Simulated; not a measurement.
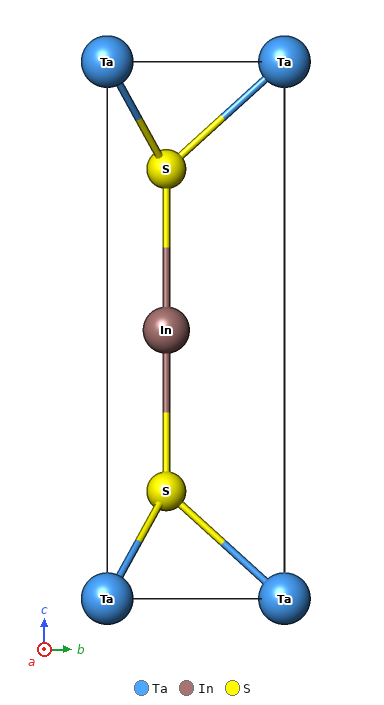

Drawn in the ball-and-stick manner and seen along the a axis. Lines trace the edges of the conventional unit cell.

Cell: a = 3.35 Å, b = 3.35 Å, c = 8.79 Å, α = 90.00°, β = 90.00°, γ = 120.00°.

The composition is TaInS₂.

Q: What are the neighbours of S?

A: Each S has three Ta and one In (about 2.6 Å to Ta, 2.6 Å to In).

Q: Describe the environment of the In atoms.

A: Two S in a linear arrangement at about 2.6 Å. Some metal-metal contacts may not be counted.

Q: In how many dimensions do the bonds extend?

A: The bonds build a three-dimensional framework.

Source of the structure: a structure listed in the Materials Project. The cell was then strained or its atoms displaced on purpose. A calculation with the program used it as input.

At this level of theory the cell isn't at rest (stretched, at -8 GPa and forces up to 2.9 eV/Å), so its distances can differ from those at equilibrium, the more so the softer the solid.

Timing: the PBE single point behind this (4 atoms in its input) took 33 s (wall time) on one thread (processor not recorded). The program was a development build.
